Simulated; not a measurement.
```
CELL_PARAMETERS angstrom
4.88900 0.00000 0.00000
0.00000 4.88900 0.00000
0.00000 0.00000 4.88900
ATOMIC_POSITIONS crystal
Si 0.00000 0.00000 0.00000
Si 0.50000 0.50000 0.50000
Mo 0.25000 0.00000 0.50000
Mo 0.50000 0.75000 0.00000
Mo 0.75000 0.00000 0.50000
Mo 0.50000 0.25000 0.00000
Mo 0.00000 0.50000 0.75000
Mo 0.00000 0.50000 0.25000
```

Space group Pm-3n; computed pressure about −4 GPa in this cell; computed without spin polarisation.

The calculation used DFT PBEsol, scalar-relativistic, plane waves, PAW.

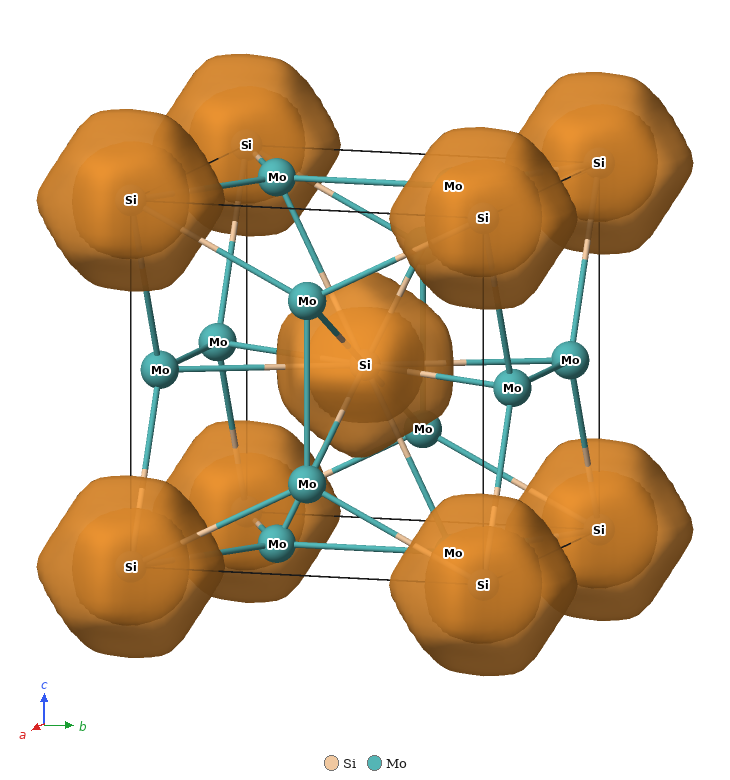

SiMo3. Isosurface of the ELF at 0.6 (orange), seen slightly off an axis. Only the valence region is drawn (cores and ρ < 0.01 e/Å³ removed). Sticks mark near contacts.

In a PAW calculation such maps are meaningful between the atoms, not at the nuclei.

### What do the ELF domains correspond to?

The surface consists of two regions wrapped around Si (the valence shell of each), counted in one cell of 8 atoms. Regions shared between cells count once.

Values along the shortest contacts:
Mo–Mo (2.44 Å): the ELF is about 0.30 at the midpoint. Si–Mo (2.73 Å): the ELF peaks at about 0.65 in the valence shell of Si, 0.9 Å from its nucleus, and is about 0.30 at the midpoint.

Run time: the PBEsol single point behind this (8 atoms in its input) needed 11 s of wall time on 2 threads of Intel Xeon Platinum 8259CL (Skylake/Cascade Lake), with a peak memory of 0.56 GiB. The command was `dft run input.yaml --threads 2 --pin off --max-ram 5120MiB --backend cpu --events-out ev --progress --plain --runs-dir out`. The host was shared, so the time is rough. The program was a development build.
